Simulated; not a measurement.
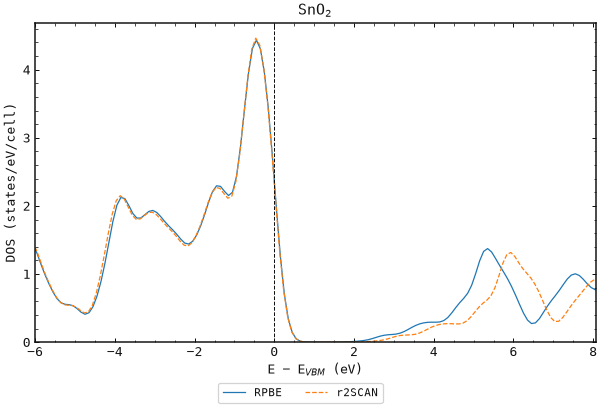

Total densities of states of SnO2, space group R-3m, 3 atoms in the primitive cell (a = 3.234 Å, c = 14.402 Å (hexagonal axes)), by two methods on the same cell. The DOS curves are built from the levels of the k mesh with Gaussians 0.55 eV wide, which also blur the band edges; ripples of that width can come from the mesh. Each is counted from its own valence-band top.

How do the methods compare?

Answer. RPBE gives a gap of 2.06 eV and r2SCAN gives a gap of 2.43 eV.

Settings. RPBE: built-in PAW, no spin polarisation, no spin-orbit coupling, 10×10×10 k mesh, 420 eV cutoff, Fermi-Dirac smearing of 0.05 eV. r2SCAN: built-in PAW, no spin polarisation, no spin-orbit coupling, 10×10×10 k mesh, 500 eV cutoff, Fermi-Dirac smearing of 0.05 eV.

Gaps are the smallest over all k points computed. The cell is at 3 GPa in RPBE and −7 GPa in r2SCAN. The PAW data sets were made with another functional. LDA, GGA and most meta-GGA functionals understate gaps. The usual form of SnO2 is rutile.

Wall time of the runs with 3 atoms in the input: RPBE band structure, 4.2 s on 2 threads of Arm Neoverse V1; r2SCAN band structure, 8.2 s on 2 threads of Arm Neoverse V2. Each time covers all that its run computed. The hosts were shared, and the program was a development build.
